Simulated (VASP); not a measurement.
**Geometry relaxation, with input and output: AgI (part 1 of 2)**

- system: AgI (P6₃mc, 4 atoms in the cell)
- method: Kohn-Sham DFT of a periodic cell, PBE, VASP PAW PBE potentials, minimal, no spin polarisation (VASP 6.6.1)

The structure derives from an entry of the Crystallography Open Database.

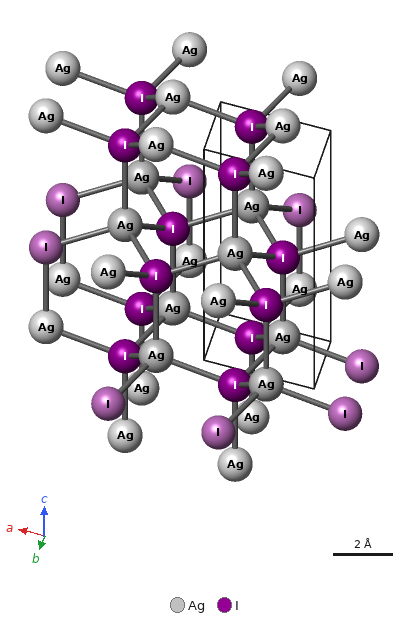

The starting structure (ball-and-stick view of the cell of the calculation, repeated 2 × 2 × 1, seen at an oblique angle; neighbours outside the cell are drawn fainter). Near neighbours in the crystal (not all of them lie inside the picture): Ag has 4 I at 2.87 Å; I has 4 Ag at 2.87 Å.

### INCAR
```
SYSTEM = AgI
PREC = Accurate
ENCUT = 300
EDIFF = 1E-7
ISMEAR = 0
SIGMA = 0.03
LREAL = .FALSE.
LASPH = .TRUE.
NELM = 80
ALGO = Normal
ISIF = 3
LWAVE = .FALSE.
LCHARG = .FALSE.
GGA = PE
IBRION = 2
NSW = 90
EDIFFG = -0.005
```

### KPOINTS
```
regular mesh
0
G
  5 5 2
  0 0 0
```

### POSCAR
```
AgI                                     
1.0
    4.6846114576      0.0000000000      0.0000000000
   -2.3423057288      4.0569925292      0.0000000000
   -0.0000000000     -0.0000000000      7.6460794505
  Ag              I             
     2     2
Direct
     0.6666666667000030    0.3333333332999970    0.6271936465124756
     0.3333333332999970    0.6666666667000030    0.1271936465124755
     0.6666666667000030    0.3333333332999970    0.0028063534875270
     0.3333333332999970    0.6666666667000030    0.5028063534875270
```

Command:
```bash
cat potpaw_PBE.64/Ag/POTCAR potpaw_PBE.64/I/POTCAR > POTCAR
mpirun -np 1 vasp_std > vasp.out
```

### OSZICAR
```
N       E                     dE             d eps       ncg     rms          rms(c)
DAV:   1     0.161900788143E+03    0.16190E+03   -0.11624E+04   440   0.898E+02
DAV:   2    -0.179990986459E+01   -0.16370E+03   -0.15855E+03   524   0.211E+02
DAV:   3    -0.959079970602E+01   -0.77909E+01   -0.77646E+01   530   0.481E+01
DAV:   4    -0.974822775360E+01   -0.15743E+00   -0.15740E+00   574   0.704E+00
DAV:   5    -0.974939333557E+01   -0.11656E-02   -0.11655E-02   542   0.634E-01    0.642E+00
DAV:   6    -0.958368780098E+01    0.16571E+00   -0.62184E-01   464   0.928E+00    0.474E+00
DAV:   7    -0.958786478853E+01   -0.41770E-02   -0.20223E-01   470   0.223E+00    0.196E+00
DAV:   8    -0.958748040109E+01    0.38439E-03   -0.12704E-02   476   0.114E+00    0.564E-01
DAV:   9    -0.958764553219E+01   -0.16513E-03   -0.33925E-03   524   0.520E-01    0.131E-01
DAV:  10    -0.958770828584E+01   -0.62754E-04   -0.40574E-04   488   0.206E-01    0.341E-02
DAV:  11    -0.958777267817E+01   -0.64392E-04   -0.17676E-04   506   0.822E-02    0.612E-02
DAV:  12    -0.958775869807E+01    0.13980E-04   -0.31475E-05   512   0.545E-02    0.233E-02
DAV:  13    -0.958776720460E+01   -0.85065E-05   -0.39275E-05   458   0.289E-02    0.450E-02
DAV:  14    -0.958776478629E+01    0.24183E-05   -0.59663E-06   512   0.127E-02    0.167E-02
DAV:  15    -0.958776485567E+01   -0.69377E-07   -0.33337E-07   496   0.323E-03
   1 F= -.95877649E+01 E0= -.95877649E+01  d E =-.958776E+01
       N       E                     dE             d eps       ncg     rms          rms(c)
DAV:   1    -0.958967814747E+01   -0.19134E-02   -0.35284E-02   440   0.173E+00    0.300E-01
DAV:   2    -0.958794474776E+01    0.17334E-02   -0.60207E-03   440   0.874E-01    0.889E-02
DAV:   3    -0.958784825355E+01    0.96494E-04   -0.47222E-04   440   0.135E-01    0.732E-02
DAV:   4    -0.958783368606E+01    0.14567E-04   -0.11527E-04   454   0.110E-01    0.150E-02
DAV:   5    -0.958783056290E+01    0.31232E-05   -0.38713E-05   458   0.636E-02    0.181E-02
DAV:   6    -0.958783213567E+01   -0.15728E-05   -0.44476E-06   494   0.206E-02    0.111E-02
DAV:   7    -0.958783069469E+01    0.14410E-05   -0.72964E-06   440   0.344E-02    0.223E-03
DAV:   8    -0.958783081994E+01   -0.12525E-06   -0.15923E-06   482   0.630E-03    0.400E-03
DAV:   9    -0.958783081129E+01    0.86520E-08   -0.41345E-07   430   0.381E-03
   2 F= -.95878308E+01 E0= -.95878308E+01  d E =-.659556E-04
```

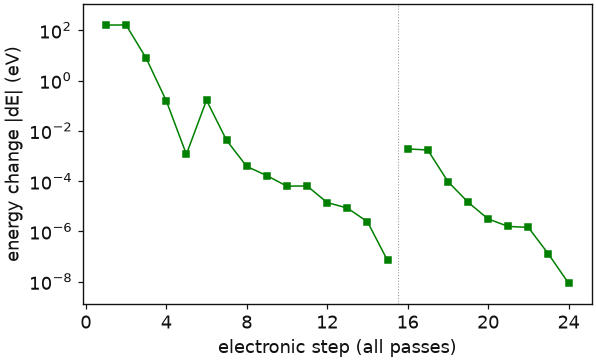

Convergence of the self-consistent field: energy change |dE| against the electronic step. Each stretch between dotted lines is the SCF of one geometry step of a relaxation. The 2 ionic steps take 9 to 15 electronic steps each. The density is held fixed in the first few steps, and dE rises again when its update begins.

### Parts of OUTCAR
```
SYSTEM = AgI
   PREC = Accurate
   ENCUT = 300
   EDIFF = 1E-7
   ISMEAR = 0
   LREAL = .FALSE.
   LASPH = .TRUE.
   NELM = 80
   ISIF = 3
   GGA = PE
   IBRION = 2
   NSW = 90
   EDIFFG = -0.005

 ion  position               nearest neighbor table
   1  0.667  0.333  0.627-   4 2.87   4 2.87   4 2.87   3 2.87
   2  0.333  0.667  0.127-   3 2.87   3 2.87   3 2.87   4 2.87
   3  0.667  0.333  0.003-   2 2.87   2 2.87   2 2.87   1 2.87
   4  0.333  0.667  0.503-   1 2.87   1 2.87   1 2.87   2 2.87

  LATTYP: Found a hexagonal cell.
 ALAT       =     4.6846114576
 C/A-ratio  =     1.6321693954

  Lattice vectors:

 A1 = (   4.6846114576,   0.0000000000,   0.0000000000)
 A2 = (  -2.3423057288,   4.0569925292,   0.0000000000)
 A3 = (   0.0000000000,   0.0000000000,   7.6460794505)

Analysis of symmetry for initial positions (statically):
=====================================================================
 Subroutine PRICEL returns:
 Original cell was already a primitive cell.

 Routine SETGRP: Setting up the symmetry group for a
 hexagonal supercell.

 Subroutine GETGRP returns: Found 12 space group operations
 (whereof  6 operations were pure point group operations)
 out of a pool of 24 trial point group operations.

The static configuration has the point symmetry C_3v.
 The point group associated with its full space group is C_6v.

Analysis of symmetry for dynamics (positions and initial velocities):
=====================================================================
 Subroutine PRICEL returns:
 Original cell was already a primitive cell.

 Routine SETGRP: Setting up the symmetry group for a
 hexagonal supercell.

 Subroutine GETGRP returns: Found 12 space group operations
 (whereof  6 operations were pure point group operations)
 out of a pool of 24 trial point group operations.

The dynamic configuration has the point symmetry C_3v.
 The point group associated with its full space group is C_6v.

 Subroutine INISYM returns: Found 12 space group operations
 (whereof  6 operations are pure point group operations),
 and found     1 'primitive' translations

----------------------------------------------------------------------------------------

                                     Primitive cell

  volume of cell :     145.3171

  direct lattice vectors                    reciprocal lattice vectors
     4.684611458  0.000000000  0.000000000     0.213464875  0.123244003  0.000000000
    -2.342305729  4.056992529  0.000000000     0.000000000  0.246488006  0.000000000
     0.000000000  0.000000000  7.646079451     0.000000000  0.000000000  0.130785981

  length of vectors
     4.684611458  4.684611458  7.646079451     0.246488006  0.246488006  0.130785981

  position of ions in fractional coordinates (direct lattice)
     0.666666667  0.333333333  0.627193647
     0.333333333  0.666666667  0.127193647
     0.666666667  0.333333333  0.002806353
     0.333333333  0.666666667  0.502806353

  ion indices of the primitive-cell ions
   primitive index   ion index
                 1           1
                 2           2
                 3           3
                 4           4

----------------------------------------------------------------------------------------

 KPOINTS: regular mesh

Automatic generation of k-mesh.
 Grid dimensions read from file:
 generate k-points for:    5    5    2

 Generating k-lattice:

  Cartesian coordinates                     Fractional coordinates (reciprocal lattice)
     0.042692975  0.024648801  0.000000000     0.200000000  0.000000000  0.000000000
     0.000000000  0.049297601  0.000000000     0.000000000  0.200000000  0.000000000
     0.000000000  0.000000000  0.065392990     0.000000000  0.000000000  0.500000000

  Length of vectors
     0.049297601  0.049297601  0.065392990

  Shift w.r.t. Gamma in fractional coordinates (k-lattice)
     0.000000000  0.000000000  0.000000000

 Subroutine IBZKPT returns following result:
 ===========================================

 Found     10 irreducible k-points:

 Following reciprocal coordinates:
            Coordinates               Weight
  0.000000  0.000000  0.000000      1.000000
  0.200000 -0.000000  0.000000      6.000000
  0.400000  0.000000  0.000000      6.000000
  0.200000  0.200000  0.000000      6.000000
  0.400000  0.200000  0.000000      6.000000
  0.000000  0.000000  0.500000      1.000000
  0.200000 -0.000000  0.500000      6.000000
  0.400000  0.000000  0.500000      6.000000
  0.200000  0.200000  0.500000      6.000000
  0.400000  0.200000  0.500000      6.000000
   k-points           NKPTS =     10   k-points in BZ     NKDIM =     10   number of bands    NBANDS=     22
   number of dos      NEDOS =    301   number of ions     NIONS =      4
   total plane-waves  NPLWV =  37632
   dimension x,y,z NGX =    28 NGY =   28 NGZ =   48
   dimension x,y,z NGXF=    56 NGYF=   56 NGZF=   96
   ions per type =               2   2
   NGX,Y,Z   is equivalent  to a cutoff of   9.94,  9.94, 10.44 a.u.
   NGXF,Y,Z  is equivalent  to a cutoff of  19.87, 19.87, 20.87 a.u.
 SYSTEM =  AgI
   PREC   = accura    normal or accurate (medium, high low for compatibility)
   ISTART =      0    job   : 0-new  1-cont  2-samecut
   ICHARG =      2    charge: 1-file 2-atom 10-const
   ISPIN  =      1    spin polarized calculation?
   LNONCOLLINEAR =      F non collinear calculations
   LSORBIT =      F    spin-orbit coupling
   LASPH  =      T    aspherical Exc in radial PAW
   ENCUT  =  300.0 eV  22.05 Ry    4.70 a.u.   6.62  6.62 10.80*2*pi/ulx,y,z
   NELM   =     80;   NELMIN=  2; NELMDL= -5     # of ELM steps
   EDIFF  = 0.1E-06   stopping-criterion for ELM
   LREAL  =      F    real-space projection
   EDIFFG = -.5E-02   stopping-criterion for IOM
   NSW    =     90    number of steps for IOM
   IBRION =      2    ionic relax: 0-MD 1-quasi-New 2-CG
   NFREE  =      1    steps in history (QN), initial steepest desc. (CG)
   ISIF   =      3    stress and relaxation
   ISYM   =      2    0-nonsym 1-usesym 2-fastsym
   POTIM  = 0.5000    time-step for ionic-motion
   TEBEG  =    0.0;   TEEND  =   0.0 temperature during run
   PSTRESS=    0.0 pullay stress
   NELECT =      36.0000    total number of electrons
   NUPDOWN=      -1.0000    fix difference up-down
   EMIN   =  10.00;   EMAX   =-10.00  energy-range for DOS
   EFERMI =   0.00;   METHOD = LEGACY
   ISMEAR =     0;   SIGMA  =   0.03  broadening in eV -4-tet -1-fermi 0-gaus
   EFERMI_NEDOS =   21; number of points for ismear=-14 and -15
   IALGO  =     38    algorithm
   IMIX   =      4    mixing-type and parameters
     AMIX     =   0.40;   BMIX     =  1.00
     AMIX_MAG =   1.60;   BMIX_MAG =  1.00
  volume/ion in A,a.u.               =      36.33       245.16
  Fermi-wavevector in a.u.,A,eV,Ry     =   1.028182  1.942983 14.383520  1.057159
  Thomas-Fermi vector in A             =   2.162166
   LORBIT       =      0    0 simple, 1 ext, 2 COOP (PROOUT), +10 PAW based schemes
   GGA     = PE    functional components
   LHFCALC =     F    Hartree Fock is set to
   AEXX    =    0.0000 exact exchange contribution
   IVDW    =     0    specifies the selected vdW correction
   LEPSILON=     F    determine dielectric tensor
   LRPA    =     F    only Hartree local field effects (RPA)
 conjugate gradient relaxation of ions
 non-spin polarized calculation
 Gauss-broadening in eV      SIGMA  =   0.03
  energy-cutoff  :      300.00
  volume of cell :      145.32
 maximum number of plane-waves:      1761
 NGX is ok and might be reduce to    28
   NGX = 13   NGY = 13   NGZ = 21

--------------------------------------- Ionic step        1  -------------------------------------------

 number of electron      36.0000006 magnetization

 Free energy of the ion-electron system (eV)
  ---------------------------------------------------
  ext. energy  EPLUGINS =         0.00000000
  ---------------------------------------------------
  free energy    TOTEN  =        -9.58776486 eV

  energy without entropy =       -9.58776486  energy(sigma->0) =       -9.58776486

------------------------ aborting loop because EDIFF is reached ----------------------------------------
```

Timing: the PBE cell relaxation behind this (4 atoms in its input) took 27 s of wall time on one MPI rank of Intel Xeon Platinum 8488C (Sapphire Rapids). The host was shared with other jobs, which can slow a run.
